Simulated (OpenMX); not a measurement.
## A series of single points on NdN

System: NdN (Fm-3m, 2 atoms in the cell).
Method: Kohn-Sham DFT of a periodic cell, PBE, OpenMX 2013 PBE set, spin-polarised (OpenMX 3.8.5).

The 7 runs differ only in the geometry, by an even scaling of the cell at fixed fractional positions. The structure derives from an entry of the Crystallography Open Database.

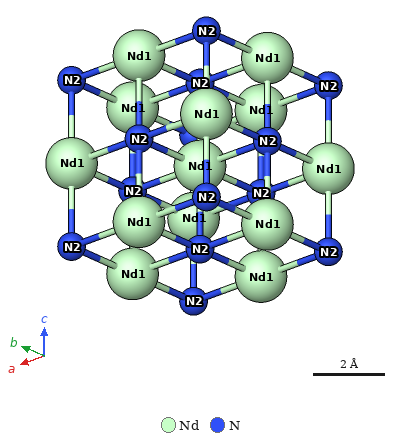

Figure 1. The structure of run 4 (ball-and-stick view of the cell 4 times as large as that of the calculation, set on its symmetry axes, seen at an oblique angle; atoms are numbered from 1 in the order of the input). An atom can appear more than once, as a periodic image.

### Input of run 4
```
System.CurrrentDirectory             ./
System.Name                          NdN
DATA.PATH                            ./DFT_DATA13
level.of.stdout                      1
level.of.fileout                     0
Species.Number                       2
<Definition.of.Atomic.Species
  Nd  Nd8.0-s2p2d1f1         Nd_PBE13
  N   N6.0-s2p2              N_PBE13
Definition.of.Atomic.Species>

Atoms.Number                         2
Atoms.SpeciesAndCoordinates.Unit     FRAC
<Atoms.SpeciesAndCoordinates
    1  Nd    0.5000000000    0.5000000000    0.5000000000   8.500  5.500
    2  N     0.0000000000    0.0000000000    0.0000000000   2.500  2.500
Atoms.SpeciesAndCoordinates>

Atoms.UnitVectors.Unit               Ang
<Atoms.UnitVectors
     0.0000000000    2.5660000000    2.5660000000
     2.5660000000    0.0000000000    2.5660000000
     2.5660000000    2.5660000000    0.0000000000
Atoms.UnitVectors>

scf.XcType                           GGA-PBE
scf.SpinPolarization                 on
scf.ElectronicTemperature            580.226
scf.energycutoff                     400.0
scf.maxIter                          160
scf.EigenvalueSolver                 band
scf.Kgrid                            9 9 9
scf.Mixing.Type                      rmm-diisk
scf.Init.Mixing.Weight               0.01
scf.Min.Mixing.Weight                0.001
scf.Max.Mixing.Weight                0.2
scf.Mixing.History                   40
scf.Mixing.StartPulay                15
scf.criterion                        1.0e-8
MD.Type                              nomd
```

Command:
```bash
openmx NdN.dat -nt 1 > NdN.std
```

Run 2 has the same physical settings and fractional positions; its lattice vectors (Å) are:
```
   0.000000    2.531320    2.531320
   2.531320    0.000000    2.531320
   2.531320    2.531320    0.000000
```

### Results, with one run withheld

| run | volume per atom (Å³) | free energy per atom, from the lowest run given (meV) | gap on the mesh (eV) |
| --- | --- | --- | --- |
| 1 | 15.882 | 18.88 | 0.00 |
| 2 | 16.220 | ? | ? |
| 3 | 16.558 | 0.74 | 0.11 |
| 4 | 16.895 | 0.00 | 0.20 |
| 5 | 17.233 | 4.28 | 0.26 |
| 6 | 17.571 | 13.22 | 0.30 |
| 7 | 17.909 | 26.39 | 0.33 |

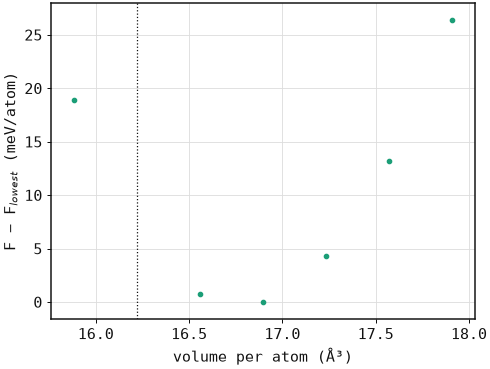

Figure 2. Free energy per atom of the runs given; the dotted line marks run 2.

What should run 2 give?

A cubic polynomial in V^(−2/3) (the Birch–Murnaghan form), fitted to the 6 runs given, misses them by at most 0.02 meV per atom. With x = V^(−2/3) − 0.15134 Å⁻², it reads F = 0.67667 − 1575.4 x + 6.2153e+05 x² − 2.1689e+06 x³ (meV per atom). At run 2 it gives 6.87 meV per atom, and the run itself gives 6.99. The fit has its minimum at 16.773 Å³ per atom, where V d²F/dV² gives 121 GPa: the bulk modulus at this level, since symmetry fixes the shape and the positions. The gap on the mesh lies between 0.00 eV (run 1) and 0.33 eV (run 7); run 2 has 0.00 eV. These are gaps of this functional on this mesh, which can miss the band edges; they aren't the measured gap.

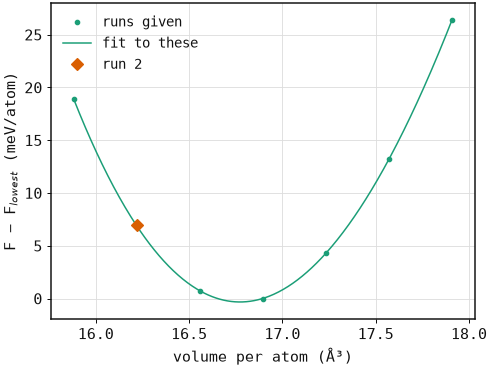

Figure 3. The fit and the withheld run.

### Some lines of the output (run 2)
```
[...]
  Cell_Volume =    218.911054076581 (Bohr^3)
        Total energy (Hartree) at MD = 1
   kloop=0
   kloop=1
   kloop=364
```

Notes: Semilocal DFT without U tends to delocalise the f electrons of such compounds and to underestimate the gap. With a small basis of atomic orbitals these values can differ much from converged plane-wave results.

Cost: 7 timed runs behind this (PBE single point; inputs of 2 atoms) took 3.2 to 5 min of wall time each (median 4.1 min), on one thread of AMD EPYC 7R43 (Zen 3). The hosts were shared with other jobs.
